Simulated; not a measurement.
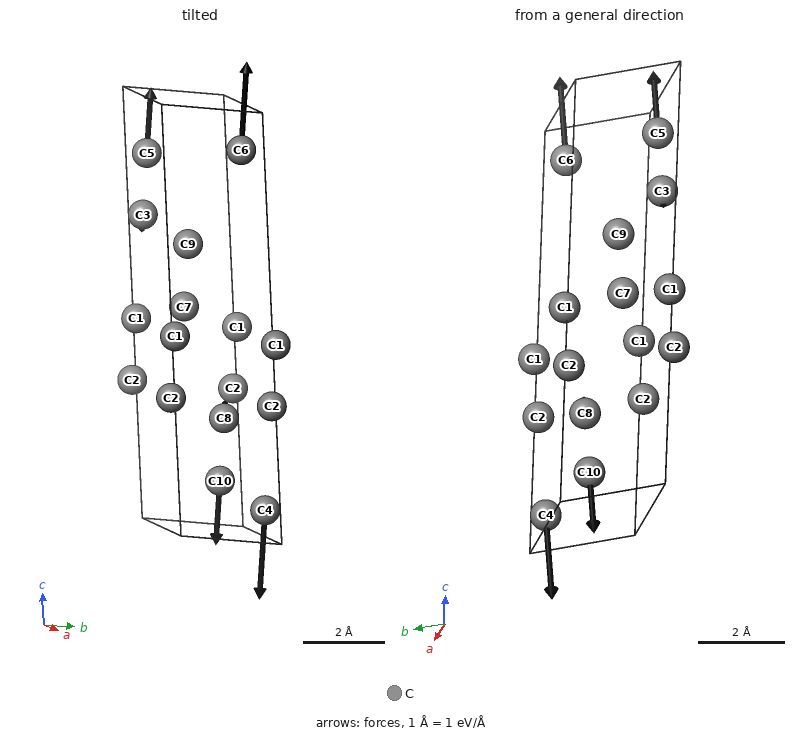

Shown here is a spheres-only view of the crystal, taken slightly off an axis and from a general direction. One simulation cell is framed, with atoms on its boundary repeated. The arrows are the computed forces on the atoms.

System: C. Computational set-up: DFT PBE, scalar-relativistic, plane waves, PAW, a basis cut at 420 eV, 10×10×3 k-mesh, Gaussian smearing of 0.05 eV, no spin polarisation.

> Judging by the arrows, is the geometry relaxed?

No. The atoms still feel forces of up to about 1.9 eV/Å, far above a usual threshold of 0.01 to 0.03 eV/Å.

> Name the atom under the greatest force.

C4 and C6, about 1.9 eV/Å.

The model was built from an entry, possibly a prediction, of the Crystallography Open Database. The crystal was then opened or pressed together across a cut. The program was used for an electronic-structure calculation on it.

Run time: the PBE single point behind this (10 atoms in its input) took 6 s on 2 threads of Arm Neoverse V1, with a peak memory of 0.36 GiB. The host was shared, and the program was a development build.
